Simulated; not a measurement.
# Run report: NaCu$_{2}$O$_{2}$, band-structure calculation (part 1 of 2)

The run: band-structure calculation of NaCu$_{2}$O$_{2}$ (Pnma, 20 atoms in the cell). Method and program: DFT PBE, scalar-relativistic, plane waves, PAW, spin-polarised.

The structure derives from an entry of the Crystallography Open Database. Figures and captions count atoms from 1; the log counts them from 0 in places.

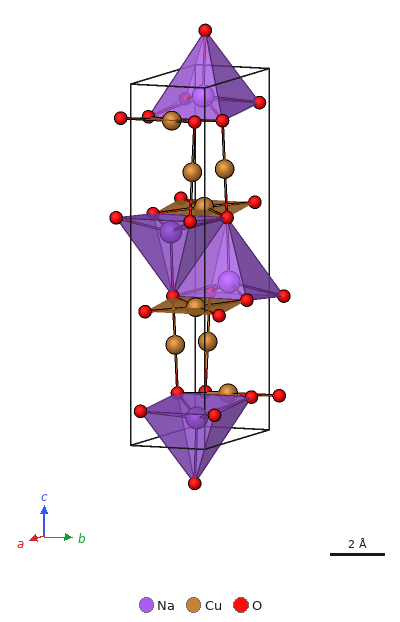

The structure (polyhedral view of the cell of the calculation, seen slightly off an axis; polyhedra are completed across the faces of the cell).

Input file:
```yaml
crystal:
  lattice:
    - [6.2025342274, 0.0, 0.0]
    - [0.0, 2.9830996008, 0.0]
    - [0.0, 0.0, 13.5391775484]
  atoms:
    - { symbol: Na, position: [0.6654996607, 0.25, 0.5753376279] }
    - { symbol: Na, position: [0.8345003393, 0.75, 0.0753376279] }
    - { symbol: Na, position: [0.1654997015, 0.25, 0.9246623714] }
    - { symbol: Na, position: [0.3345002985, 0.75, 0.4246623714] }
    - { symbol: Cu, position: [0.1502405661, 0.25, 0.6174424709], spin: 0.57 }
    - { symbol: Cu, position: [0.3497594339, 0.75, 0.1174424709], spin: 0.57 }
    - { symbol: Cu, position: [0.6502405885, 0.25, 0.882557531], spin: -0.57 }
    - { symbol: Cu, position: [0.8497594115, 0.75, 0.382557531], spin: -0.57 }
    - { symbol: Cu, position: [0.5952606191, 0.25, 0.2590302837], spin: -0.05 }
    - { symbol: Cu, position: [0.9047393809, 0.75, 0.7590302837], spin: -0.05 }
    - { symbol: Cu, position: [0.0952606228, 0.25, 0.2409697158], spin: 0.05 }
    - { symbol: Cu, position: [0.4047393772, 0.75, 0.7409697158], spin: 0.05 }
    - { symbol: O, position: [0.6327564, 0.25, 0.3957469508] }
    - { symbol: O, position: [0.8672436, 0.75, 0.8957469508] }
    - { symbol: O, position: [0.132756447, 0.25, 0.1042530401] }
    - { symbol: O, position: [0.367243553, 0.75, 0.6042530401] }
    - { symbol: O, position: [0.0623443074, 0.25, 0.3762116792] }
    - { symbol: O, position: [0.4376556926, 0.75, 0.8762116792] }
    - { symbol: O, position: [0.5623443206, 0.25, 0.1237883293] }
    - { symbol: O, position: [0.9376556794, 0.75, 0.6237883293] }
basis:
  ecutwfc: 420
  ecutrho_ratio: 4
kpoints:
  mp_grid: { grid: [6, 12, 4] }
  band_path:
    path:
      - [[0.0, 0.0, 0.0], [0.5, 0.0, 0.0], [0.5, 0.5, 0.0], [0.0, 0.5, 0.0], [0.0, 0.0, 0.0], [0.0, 0.0, 0.5], [0.5, 0.0, 0.5], [0.5, 0.5, 0.5], [0.0, 0.5, 0.5], [0.0, 0.0, 0.5]]
      - [[0.5, 0.0, 0.0], [0.5, 0.0, 0.5]]
      - [[0.0, 0.5, 0.0], [0.0, 0.5, 0.5]]
      - [[0.5, 0.5, 0.0], [0.5, 0.5, 0.5]]
    npoints: 10
hamiltonian:
  xc: pbe
scf:
  occupations: { method: gaussian, width: 0.05 }
  lower_state_search: "off"
  n_extra_bands: 73
output:
  forces: true
  stress: true
  eigenvalues: true
  populations: true
  dos: { projected: true, de: 0.02, nscf_kmesh: { grid: [9, 18, 6] } }
  bader: false
magnetization:
  spin_polarized: true
checkpoint:
  read: start.run
  write: ck
  compress: false
  write_wavefunctions: false
  write_every: 100000
```

Run on 8 threads of AMD EPYC (Zen 3), 32 GiB of memory available, shared host.

Launch command:
```bash
dft run input.yaml --threads 8 --pin off --max-ram 22528MiB --backend cpu --events-out ev --progress --plain --runs-dir out
```

The program's output:
```
scf.n_extra_bands = 73 over 118 filled bands (N_el = 236.0): the run solves 191 bands
Engine: dft, x86_64-unknown-linux-gnu
Pseudopotentials: kind: paw
Pseudopotential: Na, paw, valence charge 9, recommended cutoff 420 eV (normal), Na.paw
Pseudopotential: Cu, paw, valence charge 19, recommended cutoff 420 eV (normal), Cu.paw
Pseudopotential: O, paw, valence charge 6, recommended cutoff 420 eV (normal), O.paw
Functional definition: PBE
  parameter kappa = 0.804
  parameter beta = 0.06672455060314922
  exchange = pbe_x(kappa = kappa, mu = beta*pi^2/3)
  correlation = pbe_c(beta = beta)
Crystal: 20 atoms, lattice volume = 250.512 Å³
Basis set: ecut = 420 eV, 4865 PW (Γ), exchange–correlation on 90×40×192 points (8 copies of the dense FFT grid, shifted against one another)
Bands: 191, of which v1, the nominal top of the filled ones, is band 118 counted from 1 (117 counted from 0)
Symmetry: 4 space group operations
Space group: Pmn21 (ITA 31), of the structure as read, at distance tolerance 6.3e-5 Å
Magnetic group: BNS 62.445 (UNI 543), of the structure as read, at distance tolerance 6.3e-5 Å
k-points: 84 of 288 (time reversal used)
Non-local potential: Na, projectors of the file, l = 0: 3, l = 1: 2, l = 2: 1
Non-local potential: Cu, projectors of the file, l = 0: 3, l = 1: 2, l = 2: 3, l = 3: 1
Non-local potential: O, projectors of the file, l = 0: 2, l = 1: 2, l = 2: 1
PAW form: soft (Blöchl's): semilocal exchange-correlation on the pseudo side does not see the compensation charge
PAW one-centre angular grid: Na, 110 points (default); XC on 64 Gauss nodes
PAW one-centre angular grid: Cu, 590 points (default); XC on 64 Gauss nodes
PAW one-centre angular grid: O, 110 points (default); XC on 64 Gauss nodes
Initial density: read from a saved state, or passed on in memory by an earlier SCF of this step, an earlier step, the calling program or the single point that the run made first
Starting moments: Σ|m| = 2.48 μB on 8 of 20 sites; this step starts from the density that it was given
Initial wavefunctions: pseudopotential atomic-orbital guess
Functional: x = pbe(κ = 0.804, μ = 0.2195149727645171), c = pbe(β = 0.06672455060314922)
iter 1 solved again at ethr=6.66e-8 eV; its pass at ethr=3.10e-3 eV (dr2=1.57e-4 eV) is discarded
SCF iter   1: F=—  HF=-63483.474977 eV  |F-HF|=—  |Δ(HF+E_count)|=         —  Δρ=1.66e-7 (↑1.66e-7 ↓1.65e-7)  dr2=1.50e-10  dr2_m=5.43e-12  M=-0.000 μB ∫|m|=4.142 μB  β_m=0.30  ethr=6.66e-8  ⟨swp⟩=8.7  Hψ=231337  notcnv=0  defer=44
eigensolver tolerance schedule: the retry pair's looser diagonalisation over-reported the residual by 1047702.79 of it (diagonalisation noise at an unbounded share of the residual, at the tolerance the schedule requests for it); recorded, not acted on — ethr = c·dr2/N_el stays at c = 1.0e-1
preconditioner: auto → Resta (q_TF=auto, 2.701 Å⁻¹)  ε∞=3.2  [insulator: Δε(μ)=0.220 eV  Ē_g=20.326 eV  σ=0.050 eV  W_gap=1.00  n_scr=80 (ndim 8)  ℏωp=30.0 eV  f_vac=0.121  D(μ)=0.01/eV (n_scr^D=0)  ε∞_Penn≈3.2]
spin=Collinear: Resta preconditioning applied to the charge; magnetization (m = ρ↑ − ρ↓) channel mixes plain (no charge-response kernel on spin).
SCF iter   2: F=—  HF=-63483.474953 eV  |F-HF|=—  |Δ(HF+E_count)|=   2.45e-5  Δρ=9.40e-8 (↑9.40e-8 ↓9.13e-8)  dr2=5.13e-11  dr2_m=5.36e-12  M=-0.000 μB ∫|m|=4.142 μB  β_m=0.39  ethr=1.00e-12  ⟨swp⟩=10.3  Hψ=154436  notcnv=0
SCF iter   3: F=-63483.474953 eV  HF=-63483.474953 eV  |F-HF|=2.91e-11  |Δ(HF+E_count)|=  7.28e-12  Δρ=6.15e-8 (↑5.82e-8 ↓6.15e-8)  dr2=2.77e-11  dr2_m=2.19e-12  M=-0.000 μB ∫|m|=4.142 μB  ethr=1.00e-12  ⟨swp⟩=1.0  Hψ=67524  notcnv=0
SCF 1 converged in 3 iterations: F = -63483.474953 eV  dr2 = 2.77e-11
  greatest PAW one-centre occupation: 1.000 electrons in one spin orbital (limit 2), on the Cu atom at site 4 (counted from 0), in its partial waves of l = 0
NSCF: frozen V_eff on 124 k-points
NSCF: frozen V_eff on 200 k-points
SCF converged after 3 iterations
Magnetization: -0.0000 μB (118.0000 up, 118.0000 down)
Absolute magnetization: 4.1125 μB (∫|ρ↑−ρ↓|, with the PAW one-centre terms)
Spin contamination: 1.9532 ħ² per cell (⟨S²⟩ above its minimum at these occupations)
Per-site moments (μB) at R_I (Å): [(0.004857544791589632, 0.9678001252808637), (0.0048575447915898615, 0.9678001252808632), (-0.004857543889788385, 0.9678000601074305), (-0.004857543889788286, 0.9678000601074307), (0.5197744053430908, 0.8219745827253382), (0.5197744053430899, 0.8219745827253381), (-0.5197743717035633, 0.8219745967117479), (-0.5197743717035627, 0.8219745967117479), (0.007941586436117205, 0.759994902257553), (0.007941586436117108, 0.7599949022575527), (-0.007941603521719076, 0.7599949570037025), (-0.007941603521718714, 0.7599949570037029), (-0.17947169168608695, 0.7695535358652439), (-0.1794716916860871, 0.7695535358652442), (0.17947167640593686, 0.769553597331572), (0.17947167640593675, 0.7695535973315717), (-0.19476459537709168, 0.7599949570037025), (-0.19476459537709143, 0.7599949570037029), (0.19476459041941532, 0.759994902257553), (0.19476459041941524, 0.7599949022575527)]
Free energy (F): -63483.474953 eV
Harris-Foulkes:  -63483.474953 eV  (|F-HF|=2.91e-11)
Internal energy: -63483.474943 eV  (E = F + TS)
E sigma→0 (E₀):  -63483.474948 eV
Entropy (-TS):   -0.000010 eV (-0.000 meV/atom)
Fermi energy:    8.862924 eV
--- Per-component energies (eV) ---
  E_band       = -4705.615017
  E_kinetic    = 4260.831460
  E_local      = -50245.860664  (includes V_loc(G=0)·N_el)
  E_nonlocal   = 3972.820538
  E_hartree    = 21609.159736
  E_xc         = -1453.940204
  E_vxc        = -1866.178403  (∫ρ·V_xc dr)
  E_paw        = -15613.806682  (= ΣΔE_a)
  E_vpaw       = -4045.569281  (= ΣTr[D̂ρ^β])
  E_aug_tail   = 0.021570  (compensation charges beyond the density's cutoff)
  E_ewald      = -26012.700696
  E_smearing   = -0.000010  (= −TS)
  E_closure    = 0.000000  (closes the sum)
  Σ components = -63483.474953   (vs F -63483.474953, Δ=0.00e0)
--- Forces (eV/Å), atoms counted from 1 ---
  atom   1  Na     0.00001197     0.00000000    -0.00061573
  atom   2  Na    -0.00001197     0.00000000    -0.00061573
  atom   3  Na     0.00001167     0.00000000     0.00061579
  atom   4  Na    -0.00001167     0.00000000     0.00061579
  atom   5  Cu     0.00041106     0.00000000     0.00039764
  atom   6  Cu    -0.00041106     0.00000000     0.00039764
  atom   7  Cu     0.00041126     0.00000000    -0.00039777
  atom   8  Cu    -0.00041126     0.00000000    -0.00039777
  atom   9  Cu     0.00031836     0.00000000     0.00044335
  atom  10  Cu    -0.00031836     0.00000000     0.00044335
  atom  11  Cu     0.00031849     0.00000000    -0.00044319
  atom  12  Cu    -0.00031849     0.00000000    -0.00044319
  atom  13  O      0.00065838     0.00000000    -0.00038646
  atom  14  O     -0.00065838     0.00000000    -0.00038646
  atom  15  O      0.00065694     0.00000000     0.00038781
  atom  16  O     -0.00065694     0.00000000     0.00038781
  atom  17  O     -0.00013259     0.00000000     0.00037820
  atom  18  O      0.00013259     0.00000000     0.00037820
  atom  19  O     -0.00013165     0.00000000    -0.00037959
  atom  20  O      0.00013165     0.00000000    -0.00037959
  max |Σ_I F_I| component: 1.08e-7 eV/Å
--- Stress (GPa, compression-positive) ---
        0.014444       0.000000       0.000000
        0.000000       0.014623       0.000000
        0.000000       0.000000      -0.020594
  P = ⅓ Tr σ = 0.0028 GPa (0.028 kbar)
--- Band table (eV; the first three rows and the last of 168) ---
  k-point 0 ↑: bands = ["-104.2763", "-104.2763", "-103.5788", "-103.5788", "-103.3230", "-103.3230", "-103.3127", "-103.3127", "-61.8668", "-61.8668", "-61.8437", "-61.8437", "-61.1934", "-61.1934", "-60.9851", "-60.9851", "-60.9650", "-60.9649", "-60.9278", "-60.9278", "-60.8828", "-60.8828", "-60.8717", "-60.8717", "-60.6190", "-60.6190", "-60.6124", "-60.6124", "-60.6085", "-60.6085", "-60.6035", "-60.6035", "-42.2979", "-42.2979", "-42.2915", "-42.2915", "-14.2819", "-14.2815", "-14.2653", "-14.2648",
      "-14.2317", "-14.2312", "-14.2022", "-14.2018", "-14.1646", "-14.1646", "-14.1532", "-14.1532", "-10.1213", "-10.0707", "-9.7411", "-9.6862", "-9.4228", "-9.4190", "-9.0380", "-9.0327", "2.4687", "2.4776", "2.6549", "2.6923", "2.7928", "3.0953", "3.2831", "3.2989", "3.3841", "3.3859", "4.0497", "4.2399", "4.2421", "4.3964", "4.4796", "4.6575", "4.8481", "4.8490", "5.1838", "5.2026", "5.2441", "5.2812", "5.7240", "5.7440",
      "5.8957", "5.9000", "5.9820", "6.0214", "6.0322", "6.0882", "6.0998", "6.1048", "6.1721", "6.2490", "6.2731", "6.2978", "6.3922", "6.4045", "6.4080", "6.4134", "6.4550", "6.5050", "6.7379", "6.7417", "6.8040", "6.8043", "6.9087", "6.9151", "7.0145", "7.0151", "7.0792", "7.1747", "7.5390", "7.6155", "7.7041", "7.7521", "7.7707", "7.8014", "8.0163", "8.0237", "8.6768", "8.6796", "9.6780", "9.6843",
      "9.9292", "10.4817", "10.5791", "11.2069", "11.3291", "12.8469", "12.8753", "13.5199", "13.7040", "14.5525", "15.1617", "15.2597", "15.7862", "16.5636", "16.6542", "17.0790", "17.1529", "17.9548", "18.4289", "19.7121", "19.9197", "20.0506", "20.1738", "20.4081", "20.4623", "21.0407", "21.1520", "21.3484", "21.3778", "21.3996", "21.6972", "23.3469", "23.5502", "23.8107", "23.8461", "23.9091", "24.0877", "24.2362", "24.3978", "24.4489",
      "24.5026", "24.5705", "24.7927", "24.9947", "25.0833", "25.1055", "25.8629", "25.8825", "25.9867", "26.2833", "26.3338", "26.5314", "26.7064", "26.7707", "27.1309", "27.4269", "27.4740", "27.9815", "28.3069", "28.3229", "28.3985", "28.5347", "28.8060", "29.0566", "29.1083", "29.2298", "29.3484", "29.6678", "29.8407", "30.1243", "30.2438"]
```

Timing: the run behind this (20 atoms in its input, 3 SCF iterations) took 11 min (wall time) on 8 threads of AMD EPYC 7R43 (Zen 3). The machine was shared, so the time is rough. The program was a development build.
